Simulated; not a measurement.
System: In$_{3}$SbTe$_{2}$, space group Immm (No. 71), 6 atoms in the cell.

```cif
data_structure
_symmetry_space_group_name_H-M 'P 1'
_symmetry_Int_Tables_number 1
_cell_length_a 7.6280
_cell_length_b 7.6280
_cell_length_c 7.6280
_cell_angle_alpha 146.335
_cell_angle_beta 132.003
_cell_angle_gamma 59.903
_cell_volume 181.17
loop_
_atom_site_label
_atom_site_type_symbol
_atom_site_fract_x
_atom_site_fract_y
_atom_site_fract_z
_atom_site_occupancy
In1 In 0.00000 0.00000 0.00000 1
In2 In 0.65928 0.65928 0.00000 1
In3 In 0.34072 0.34072 0.00000 1
Sb1 Sb 0.50000 0.00000 0.50000 1
Te1 Te 0.17218 0.67218 0.50000 1
Te2 Te 0.82782 0.32782 0.50000 1
```

Level of theory: DFT PBE, scalar-relativistic, plane waves, PAW, no spin polarisation, 10×10×10 k mesh, 420 eV cutoff, Gaussian smearing of 0.1 eV.

Predict the main features of the band structure and density of states. The path is Γ–X–F2|Σ0–Γ–Y0|U0–X|Γ–R–W–S–Γ–T–W.

A metal: 3 bands cross the Fermi level along this path. At T the nearest levels lie 0.63 eV below and 0.44 eV above the Fermi level. The density of states at the Fermi level is about 2 per eV and cell (mean within 0.25 eV), or 0.34 per atom. By projected weight, the states within 0.3 eV of the Fermi level are In 5s (30 %), Te 5p (25 %), In 5p (25 %) and Sb 5p (20 %).

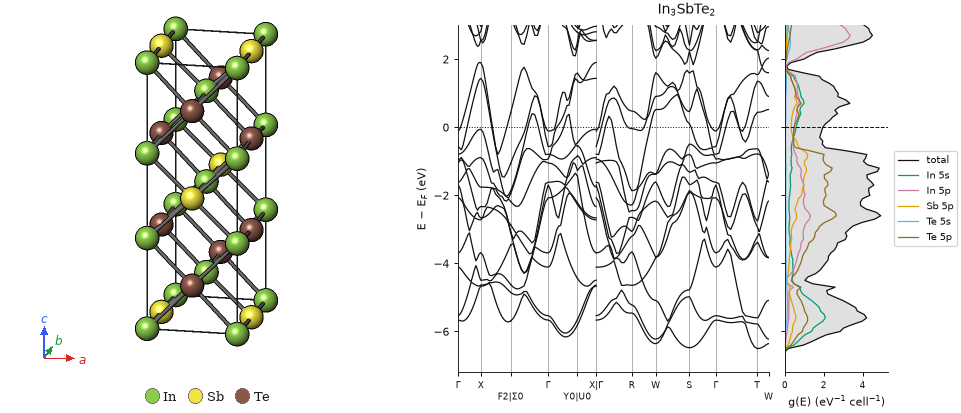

Band structure and density of states, beside the structure. Energies are counted from the Fermi level. The partial curves are projected on Löwdin-orthogonalised atomic shells.

The PBE single point behind this (6 atoms in its input) took 3.9 min of wall time on one thread of Intel Xeon Platinum 8488C (Sapphire Rapids), with a peak memory of 2.1 GiB. The command was `dft run input.yaml --threads 1 --pin off --max-ram 2560MiB --backend cpu --events-out ev --progress --plain --runs-dir out`. The host was shared with other jobs. The program was a development build.
